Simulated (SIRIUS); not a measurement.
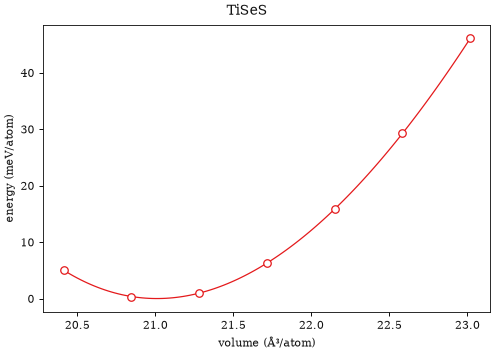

Plotted: energy against volume for TiSeS, space group P3m1 (No. 156).

Cell as given: a = 3.488 Å, b = 3.488 Å, c = 6.182 Å, α = 90.00°, β = 90.00°, γ = 120.00°; 3 atoms.

Computed with SIRIUS 7.12.0: all-electron LAPW DFT, no spin polarisation; energies at scaled volumes of the given cell, shape and fractions fixed, counted from the fit's minimum, third-order Birch-Murnaghan fit. Level: PBEsol.

- k mesh: 9×9×5
- occupations: Fermi–Dirac
- smearing width: 0.05 eV
- potentials: all electron FP LAPW
- program settings: basis apw+lo standard, gk cutoff 3.93 1/bohr, pw cutoff 20 1/bohr

### Give the fitted equation-of-state parameters.

A third-order Birch–Murnaghan fit gives V0 = 21.01 Å³/atom, B0 = 90 GPa and B′ = 4.2.

Limits of the calculation: the atomic fractions, and in a volume scan the shape, are frozen while scaling, which makes layered, chain and framework solids too stiff.

Run time: the PBEsol equation of state behind this (3 atoms in its input) needed 26 min of wall time on one thread of Arm Neoverse V2. The host was shared with other jobs.
